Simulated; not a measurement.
# AgBr (Fm-3m): convergence with basis error

Aim: find how far basis error must go before the results for AgBr settle, at PBE. This setting moves, with any that are tied to it; all else stays.

Everything below comes from runs of the program. Logs are shortened: lines on timing, memory, paths and dates and some standing lists are left out, and cuts for length are marked.

## Step 1: The crystal as given

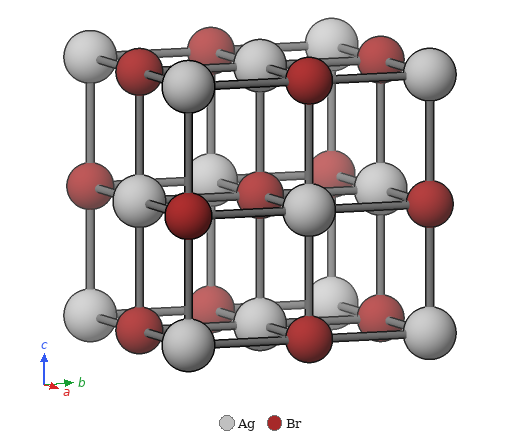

The structure, seen slightly off an axis (silver light grey, bromine red).

## Step 2: With basis error 0.03 eV/atom

The input, input.yaml:

```yaml
crystal:
  lattice:
    - [0.0, 2.87015, 2.87015]
    - [2.87015, 0.0, 2.87015]
    - [2.87015, 2.87015, 0.0]
  atoms:
    - { symbol: Ag, position: [0.0, 0.0, 0.0] }
    - { symbol: Br, position: [0.5, 0.5, 0.5] }
kpoints:
  mp_grid: { grid: [8, 8, 8] }
scf:
  occupations: { method: fermi_dirac, width: 0.05 }
hamiltonian:
  xc: pbe
  pseudopotentials: { kind: all_electron, lapw: { basis_error: 0.03 } }
output:
  forces: true
  stress: true
  eigenvalues: true
```

Potentials or basis: all-electron LAPW, scalar-relativistic.

Launch:

```sh
> dft run input.yaml --threads 1 --pin off --max-ram 3072MiB --backend cpu --events-out ev --progress --plain --runs-dir out
```

Wall time 3.8 s (1 thread of Arm Neoverse V1, shared host); peak memory 0.22 GiB.

What came out:

* Free energy: -215582.0530 eV
* Pressure: 2.4 GPa
* Band gap on the k mesh: 0.67 eV, indirect (least direct gap 2.61 eV)

## Step 3: With basis error 0.01 eV/atom

Edit input.yaml of step 2 so:

```diff
@@ -14,3 +14,3 @@
   xc: pbe
-  pseudopotentials: { kind: all_electron, lapw: { basis_error: 0.03 } }
+  pseudopotentials: { kind: all_electron, lapw: { basis_error: 0.01 } }
 output:
```

Potentials or basis: all-electron LAPW, scalar-relativistic.

Launch:

```sh
> dft run input.yaml --threads 1 --pin off --max-ram 3072MiB --backend cpu --events-out ev --progress --plain --runs-dir out
```

Wall time 4.5 s (1 thread of Arm Neoverse V1, shared host); peak memory 0.24 GiB.

Results:

```
Free energy            : -215582.0645 eV
Pressure               : 2.4 GPa
Band gap on the k mesh : 0.67 eV, indirect (least direct gap 2.61 eV)
```

## Step 4: With basis error 0.003 eV/atom

Edit input.yaml of step 3 so:

```diff
@@ -14,3 +14,3 @@
   xc: pbe
-  pseudopotentials: { kind: all_electron, lapw: { basis_error: 0.01 } }
+  pseudopotentials: { kind: all_electron, lapw: { basis_error: 0.003 } }
 output:
```

Launch:

```sh
> dft run input.yaml --threads 1 --pin off --max-ram 3072MiB --backend cpu --events-out ev --progress --plain --runs-dir out
```

Run time: 5.7 s. Hardware: 1 thread of Arm Neoverse V1, shared host; peak memory 0.26 GiB.

What came out:

| Quantity | Value |
| --- | --- |
| Free energy | -215582.0684 eV |
| Pressure | 2.3 GPa |
| Band gap on the k mesh | 0.67 eV, indirect (least direct gap 2.61 eV) |

## Step 5: With basis error 0.001 eV/atom

Edit input.yaml of step 4 so:

```diff
@@ -14,3 +14,3 @@
   xc: pbe
-  pseudopotentials: { kind: all_electron, lapw: { basis_error: 0.003 } }
+  pseudopotentials: { kind: all_electron, lapw: { basis_error: 0.001 } }
 output:
```

Launch:

```sh
> dft run input.yaml --threads 1 --pin off --max-ram 3072MiB --backend cpu --events-out ev --progress --plain --runs-dir out
```

It took 7 s on 1 thread of Arm Neoverse V1, shared host; peak memory 0.29 GiB.

Results:

- Free energy: -215582.0695 eV
- Pressure: 2.3 GPa
- Band gap on the k mesh: 0.67 eV, indirect (least direct gap 2.61 eV)

## Step 6: With basis error 0.0003 eV/atom

Edit input.yaml of step 5 so:

```diff
@@ -14,3 +14,3 @@
   xc: pbe
-  pseudopotentials: { kind: all_electron, lapw: { basis_error: 0.001 } }
+  pseudopotentials: { kind: all_electron, lapw: { basis_error: 0.0003 } }
 output:
```

Potentials or basis: all-electron LAPW, scalar-relativistic.

Launch:

```sh
> dft run input.yaml --threads 1 --pin off --max-ram 3072MiB --backend cpu --events-out ev --progress --plain --runs-dir out
```

Wall time 9.4 s (1 thread of Arm Neoverse V1, shared host); peak memory 0.32 GiB.

Results (log left out):

| Property | Result |
| --- | --- |
| Free energy | -215582.0699 eV |
| Pressure | 2.3 GPa |
| Band gap on the k mesh | 0.67 eV, indirect (least direct gap 2.61 eV) |

## Step 7: With basis error 0.0001 eV/atom

Edit input.yaml of step 6 so:

```diff
@@ -14,3 +14,3 @@
   xc: pbe
-  pseudopotentials: { kind: all_electron, lapw: { basis_error: 0.0003 } }
+  pseudopotentials: { kind: all_electron, lapw: { basis_error: 0.0001 } }
 output:
```

Potentials or basis: all-electron LAPW, scalar-relativistic.

Launch:

```sh
> dft run input.yaml --threads 1 --pin off --max-ram 3072MiB --backend cpu --events-out ev --progress --plain --runs-dir out
```

Standard output:

```text
Warning: RAYON_NUM_THREADS=1 ignored (pool sized by the plan → 1); use --threads N
LAPW: plane waves up to 8.516 Å⁻¹, error target 1.0e-4 eV per atom; small_component_spin mean_spin; Br in spheres of 1.368 Å, 25 of its electrons in bands, Dirac shells []; Ag in spheres of 1.502 Å, 29 of its electrons in bands, Dirac shells [] (how accurate: hamiltonian.pseudopotentials.lapw.basis_error, Limitations)
Engine: dft, aarch64-unknown-linux-gnu
Pseudopotentials: kind: all_electron
Pseudopotential: Ag, LAPW, valence charge 29, lapw/all_electron/scalar/gaussian/Ag, Koelling and Harmon's equation, gaussian nucleus
Pseudopotential: Br, LAPW, valence charge 25, lapw/all_electron/scalar/gaussian/Br, Koelling and Harmon's equation, gaussian nucleus
Functional definition: PBE
  parameter kappa = 0.804
  parameter beta = 0.06672455060314922
  exchange = pbe_x(kappa = kappa, mu = beta*pi^2/3)
  correlation = pbe_c(beta = beta)
Crystal: 2 atoms, lattice volume = 47.287 Å³
Basis set: ecut = 276.2946765975539 eV, 531 PW (Γ), exchange–correlation at level 2
Bands: 33, of which v1, the nominal top of the filled ones, is band 27 counted from 1 (26 counted from 0)
Symmetry: 48 space group operations
Space group: Fm-3m (ITA 225), of the structure as read, at distance tolerance 3.6e-5 Å
k-points: 29 of 512
[... 14 lines left out ...]
SCF iter   6: F=—  HF=-215582.069994 eV  |F-HF|=—  |Δ(HF+E_count)|=   1.17e-5  Δρ=4.06e-5  dr2=8.06e-7  ethr=1.72e-8  ⟨swp⟩=3.0  Hψ=2823  notcnv=0
SCF iter   7: F=-215582.069995 eV  HF=-215582.069995 eV  |F-HF|=2.25e-8  |Δ(HF+E_count)|=   1.42e-6  Δρ=4.01e-6  dr2=8.33e-9  ethr=1.49e-9  ⟨swp⟩=3.0  Hψ=2900  notcnv=0
SCF 1 converged in 7 iterations: F = -215582.069995 eV  dr2 = 8.33e-9
SCF converged after 7 iterations
Free energy (F): -215582.069995 eV
Harris-Foulkes:  -215582.069995 eV  (|F-HF|=2.25e-8)
Internal energy: -215582.069979 eV  (E = F + TS)
E sigma→0 (E₀):  -215582.069987 eV
Entropy (-TS):   -0.000016 eV (-0.008 meV/atom)
Fermi energy:    10.478663 eV
--- Per-component energies (eV) ---
  E_band       = -5638.241539
  E_kinetic    = 223956.553072
  E_xc         = -6578.787635
  E_electrostatic = -432959.835416  (all electrons and nuclei)
  E_smearing   = -0.000016  (= −TS)
  E_closure    = 0.000000  (closes the sum)
  E_atoms      = -215577.112466  (free atoms, spherical and without spin; not in F)
  Σ components = -215582.069995   (vs F -215582.069995, Δ=0.00e0)
  Basis errors (estimates in eV, not in F): energy 5.3e-5 per atom: plane waves 4.8e-5 (2.5e-5 summed), levels above the bands 3.4e-96, relativity 1.6e-8, radial functions 4.2e-6, core shells 9.3e-10; eigenvalues (radial functions only) 8.6e-7; not estimated: angular momenta, meshes, grids; target (lapw.basis_error) 1.0e-4; muffin-tin radii Br 1.368 Å, Ag 1.502 Å
--- Forces (eV/Å), atoms counted from 1 ---
  atom   1  Ag     0.00000000     0.00000000     0.00000000
  atom   2  Br     0.00000000    -0.00000000     0.00000000
  max |Σ_I F_I| component: 6.00e-30 eV/Å
--- Stress (GPa, compression-positive) ---
        2.321517      -0.000000       0.000000
       -0.000000       2.321517      -0.000000
        0.000000      -0.000000       2.321517
  P = ⅓ Tr σ = 2.3215 GPa (23.215 kbar)
--- Band table (eV; the first three rows and the last of 29) ---
  k-point 0: bands = ["-343.1993", "-343.1993", "-343.1993", "-343.1937", "-343.1937", "-221.8571", "-157.2727", "-157.2727", "-157.2727", "-80.0328", "-50.5665", "-50.5665", "-50.5658", "-50.5658", "-50.5658", "-43.5615", "-43.5615", "-43.5615", "-5.0162", "7.2710", "7.2710", "7.2710", "7.2710", "7.2710", "8.1333", "8.1333", "8.1333", "10.7417", "19.9933", "19.9933", "19.9933", "21.2072", "21.8669"]
  k-point 1: bands = ["-343.1993", "-343.1993", "-343.1993", "-343.1937", "-343.1937", "-221.8571", "-157.2727", "-157.2727", "-157.2727", "-80.0328", "-50.5665", "-50.5665", "-50.5658", "-50.5658", "-50.5658", "-43.5617", "-43.5615", "-43.5615", "-4.9553", "6.8712", "6.8712", "6.9170", "7.3140", "7.3140", "7.7878", "8.6024", "8.6024", "11.5893", "18.6490", "19.6248", "19.6248", "21.0202", "21.0202"]
  k-point 2: bands = ["-343.1993", "-343.1993", "-343.1993", "-343.1937", "-343.1937", "-221.8571", "-157.2727", "-157.2727", "-157.2727", "-80.0328", "-50.5665", "-50.5665", "-50.5658", "-50.5658", "-50.5658", "-43.5623", "-43.5616", "-43.5616", "-4.8018", "5.9140", "6.3557", "6.3557", "7.4204", "7.4204", "7.7563", "9.2988", "9.2988", "12.9471", "17.2282", "18.3076", "18.3076", "21.2223", "21.4472"]
  k-point 28: bands = ["-343.1993", "-343.1993", "-343.1993", "-343.1937", "-343.1937", "-221.8571", "-157.2727", "-157.2727", "-157.2727", "-80.0328", "-50.5665", "-50.5665", "-50.5658", "-50.5658", "-50.5657", "-43.5626", "-43.5626", "-43.5621", "-4.5056", "5.8614", "6.1163", "6.1163", "7.6821", "7.6938", "7.7788", "7.7788", "8.5374", "13.8571", "17.2170", "17.7449", "17.7449", "22.9124", "22.9124"]
```

Run time: 13 s. Hardware: 1 thread of Arm Neoverse V1, shared host; peak memory 0.35 GiB.

What came out:

```
Free energy            : -215582.0700 eV
Pressure               : 2.3 GPa
Band gap on the k mesh : 0.67 eV, indirect (least direct gap 2.61 eV)
```

## Step 8: Summary

| basis error | energy less the tightest run, at zero smearing (meV/atom) | pressure (GPa) | SCF cycles | CPU time (s) | peak memory (GiB) |
| --- | --- | --- | --- | --- | --- |
| 0.03 eV/atom | 8.52 | 2.41 | 7 | 3.8 | 0.22 |
| 0.01 eV/atom | 2.74 | 2.35 | 7 | 4.5 | 0.24 |
| 0.003 eV/atom | 0.80 | 2.33 | 7 | 5.7 | 0.26 |
| 0.001 eV/atom | 0.25 | 2.32 | 7 | 7 | 0.29 |
| 0.0003 eV/atom | 0.06 | 2.32 | 7 | 9.4 | 0.32 |
| 0.0001 eV/atom | 0.00 | 2.32 | 7 | 13 | 0.35 |

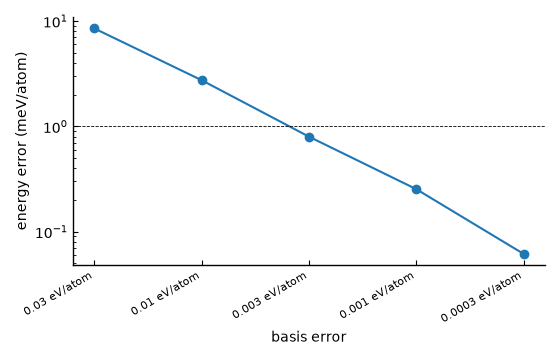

Size of the energy error against the tightest run, which is left out; errors under 0.01 meV/atom are drawn at 0.01, and the dashed line marks 1 meV/atom.

Against the tightest run, the energy stays within 1 meV/atom from 0.003 eV/atom on; the pressure stays within 0.1 GPa from 0.03 eV/atom on. The tightest run that finished is the yardstick and may itself not be fully converged.
